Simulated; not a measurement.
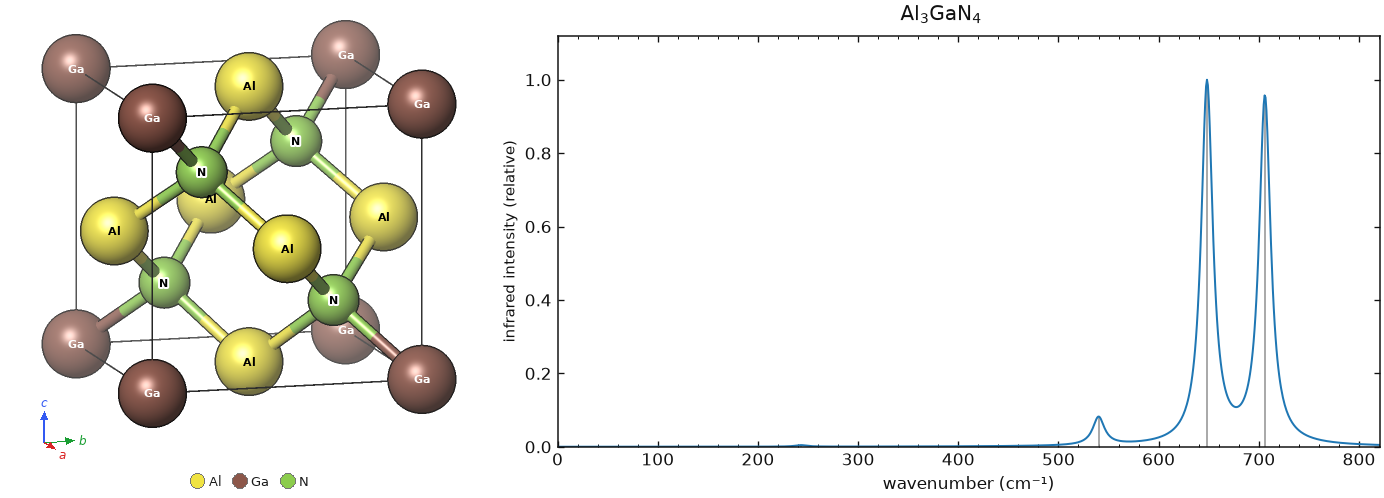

The picture above shows the infrared spectrum of the zone-centre phonons for Al₃GaN₄, space group P-43m (No. 215). Lines are broadened by Lorentzians of 14 cm⁻¹ full width; the spectrum is scaled to its strongest line. These are zero-field (TO) frequencies; inactive modes don't show. The conventional cell is drawn beside the plot.

Structure:
```yaml
crystal:
  lattice:
    - [4.33989, 0.00000, 0.00000]
    - [0.00000, 4.33989, 0.00000]
    - [0.00000, 0.00000, 4.33989]
  atoms:
    - { symbol: Al, position: [0.50000, 0.50000, 0.00000] }
    - { symbol: Al, position: [0.50000, 0.00000, 0.50000] }
    - { symbol: Al, position: [0.00000, 0.50000, 0.50000] }
    - { symbol: Ga, position: [0.00000, 0.00000, 0.00000] }
    - { symbol: N, position: [0.74465, 0.74465, 0.25535] }
    - { symbol: N, position: [0.74465, 0.25535, 0.74465] }
    - { symbol: N, position: [0.25535, 0.74465, 0.74465] }
    - { symbol: N, position: [0.25535, 0.25535, 0.25535] }
```

How it was computed, with an electronic-structure code: infrared-active and silent optical phonons at the zone centre of an insulator with atoms at rest in the given cell, intensity summed over the level, zero macroscopic field, imaginary frequencies are negative; PAW. Level: PBEsol, no spin polarisation.

```tsv
setting	value
wave cutoff	420 eV
k mesh	6×6×6
occupations	fixed
pressure	10 GPa
```

**Which are the strongest infrared lines?**

The strongest infrared line is at 648.3 cm⁻¹, followed by 706.1 (96 % of it) and 540.1 (8 % of it).

Time and hardware: the PBEsol phonon run behind this needed 78 s on 2 threads of Intel Xeon Platinum 8488C (Sapphire Rapids), with a peak memory of 1.4 GiB. Command: `dft run input.yaml --threads 2 --pin off --max-ram 6144MiB --backend cpu --events-out ev --progress --plain --runs-dir out`. The host was shared, and the program was a development build.
